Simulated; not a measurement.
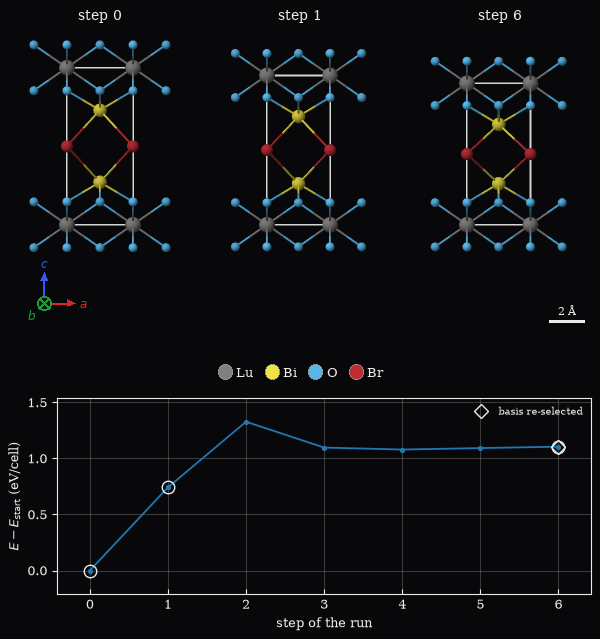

Frames of a relaxation of crystalline LuBi2BrO4 (set up in P4/mmm), marked on the history of the run. Style: ball-and-stick. Shown: the cell of the calculation, along the b axis.

The start goes back to a measured structure.

These are results of DFT, PAW plane waves, r2SCAN, not measurements.

Input file:
```yaml
crystal:
  lattice:
    - [3.869622, 0.0, 0.0]
    - [0.0, 3.869622, 0.0]
    - [0.0, 0.0, 9.188437]
  atoms:
    - { symbol: Lu, position: [0.0, 0.0, 0.0] }
    - { symbol: Bi, position: [0.5, 0.5, 0.7293] }
    - { symbol: Bi, position: [0.5, 0.5, 0.2707] }
    - { symbol: O, position: [0.5, 0.0, 0.854] }
    - { symbol: O, position: [0.0, 0.5, 0.854] }
    - { symbol: O, position: [0.5, 0.0, 0.146] }
    - { symbol: O, position: [0.0, 0.5, 0.146] }
    - { symbol: Br, position: [0.0, 0.0, 0.5] }
  symmetry: { tolerance: 0.0003 }
kpoints:
  mp_grid: { grid: [7, 7, 3], shift: [0, 0, 0] }
magnetization:
  spin_polarized: false
scf:
  occupations: { method: fermi_dirac }
  lower_state_search: "off"
hamiltonian:
  pseudopotentials: { kind: paw }
  xc: r2scan
basis:
  ecutwfc: 500
  fft_grid_basis: typed
relax:
  max_steps: 60
  cell: { p_target: 20.0 }
  f_tol: 0.03
output:
  forces: true
  stress: true
  eigenvalues: true
  bader: true
  populations: true
  elf: true
  write_potential: true
  volumetric_format: npy
  dos:
    e_range: [-12, 8]
    de: 0.05
    projected: { site_lists: { Bi: [Bi], Br: [Br], Lu: [Lu], O: [O] } }
  write_density: true
checkpoint:
  read: saved_state
```

Command:
```bash
dft run input.yaml --threads 2 --pin off --max-ram 3584MiB --backend cpu --events-out ev --progress --plain --runs-dir out
```

**Describe the path.**

The largest moves relative to the cell, 0.16 Å, are those of Bi2 and Bi3. Bi3 goes along +c. Largest moves by element: Bi 0.16 Å, O 0.09 Å. Br and Lu stay in place. The volume changes by −16.8 %, with a = b 3.870 → 3.719 Å (−3.9 %), c 9.188 → 8.277 Å (−9.9 %). Near-neighbour distances that change, for instance: Bi2–Br8 3.453 → 3.150 Å, Lu1–O4 2.354 → 2.265 Å, Bi2–O4 2.249 → 2.166 Å. The space group stays P4/mmm (No. 123). Over 5 accepted moves (6 points after the start) the energy rises by 1.105 eV per cell of the calculation. With the target pressure of 20 GPa, the enthalpy E + pV changes by −1.780 eV per cell of the calculation. The largest force component goes from 0.78 to 0.023 eV/Å. The pressure goes from −2.23 to 20.01 GPa. At 1 point the geometry stayed and the basis and grid were re-selected for the new cell (energy shift of 12.1 meV per cell of the calculation at most each time). The run took 92 s on 2 threads of AMD EPYC 7R13 Processor (Zen 3) (shared host), peak memory 0.87 GiB. Energy changes below include the shifts from bases selected anew. From step 0 to 1: Bi atoms move most (0.04 Å), volume −13.2 %, energy +0.742 eV per cell of the calculation. From step 1 to 6: Bi atoms move most (0.13 Å), volume −4.1 %, energy +0.363 eV per cell of the calculation.

| step | E − E(0), meV/atom | largest force component, eV/Å | pressure, GPa | volume, Å³/atom | note |
| --- | --- | --- | --- | --- | --- |
| 0 | 0.00 | 0.7840 | -2.23 | 17.198 |  |
| 1 | 92.74 | 1.0798 | 18.21 | 14.922 |  |
| 2 | 165.98 | 0.7145 | 21.49 | 14.114 |  |
| 3 | 137.13 | 0.1312 | 20.05 | 14.310 |  |
| 4 | 134.94 | 0.0363 | 19.89 | 14.323 |  |
| 5 | 136.61 | 0.0223 | 19.98 | 14.310 |  |
| 6 | 138.12 | 0.0231 | 20.01 | 14.310 | same geometry, new basis |
